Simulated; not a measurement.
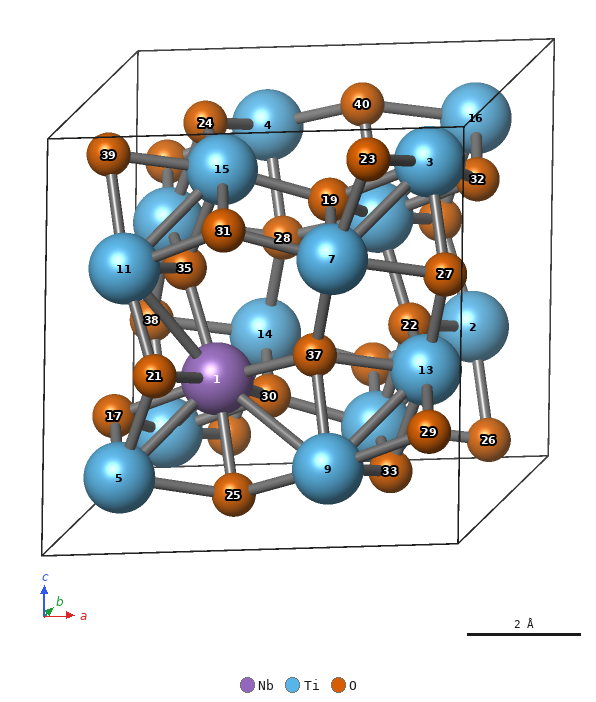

Figure 1. The input geometry (ball-and-stick view of the cell of the calculation, seen slightly off an axis; atoms are numbered from 1 in the order of the input). An atom can appear more than once, as a periodic image.

## Ti15NbO24: single-point calculation (part 1 of 3)

Ti15NbO24 (defect cell, 40 atoms in the cell), computed with DFT PBE, scalar-relativistic, plane waves, PAW.

The structure derives from a Materials Project entry. The run did not end well. Figures and captions count atoms from 1; the log counts them from 0 in places.

## Log
```
Engine: dft, aarch64-unknown-linux-gnu
Pseudopotentials: kind: paw
Pseudopotential: Nb, paw, valence charge 13, recommended cutoff 420 eV (normal), Nb.paw
Pseudopotential: Ti, paw, valence charge 12, recommended cutoff 420 eV (normal), Ti.paw
Pseudopotential: O, paw, valence charge 6, recommended cutoff 420 eV (normal), O.paw
Functional definition: PBE
  parameter kappa = 0.804
  parameter beta = 0.06672455060314922
  exchange = pbe_x(kappa = kappa, mu = beta*pi^2/3)
  correlation = pbe_c(beta = beta)
Crystal: 40 atoms, lattice volume = 414.885 Å³
Basis set: ecut = 420 eV, 8121 PW (Γ), exchange–correlation on 100×100×100 points (8 copies of the dense FFT grid, shifted against one another)
Bands: 210, of which v1, the nominal top of the filled ones, is band 169 counted from 1 (168 counted from 0)
Symmetry: 1 space group operations
Space group: P1 (ITA 1), of the structure as read, at distance tolerance 7.5e-5 Å
Magnetic group: BNS 1.1 (UNI 1), of the structure as read, at distance tolerance 7.5e-5 Å
k-points: 14 of 27 (time reversal used)
Non-local potential: Nb, projectors of the file, l = 0: 3, l = 1: 2, l = 2: 2, l = 3: 1
Non-local potential: Ti, projectors of the file, l = 0: 3, l = 1: 2, l = 2: 3, l = 3: 1
Non-local potential: O, projectors of the file, l = 0: 2, l = 1: 2, l = 2: 1
PAW form: soft (Blöchl's): semilocal exchange-correlation on the pseudo side does not see the compensation charge
PAW one-centre angular grid: Nb, 590 points (default); XC on 64 Gauss nodes
PAW one-centre angular grid: Ti, 590 points (default); XC on 64 Gauss nodes
PAW one-centre angular grid: O, 110 points (default); XC on 64 Gauss nodes
Initial density: superposition of atomic densities (chi_scale 0.1, normalization cell, long waves kept (reshape's long-wave potential 0.05 eV rms))
Starting moments: Σ|m| = 1.4 μB on 7 of 40 sites
Initial wavefunctions: pseudopotential atomic-orbital guess
Functional: x = pbe(κ = 0.804, μ = 0.2195149727645171), c = pbe(β = 0.06672455060314922)
```

Cost: the run behind this (40 atoms in its input) was stopped at its time limit after 18 min of wall time on 4 threads of Arm Neoverse V2, with a peak memory of 6.1 GiB. Launch command: `dft run input.yaml --threads 4 --pin off --max-ram 10240MiB --backend cpu --events-out ev --progress --plain --runs-dir out`. The host was shared with other jobs. The program was a development build.
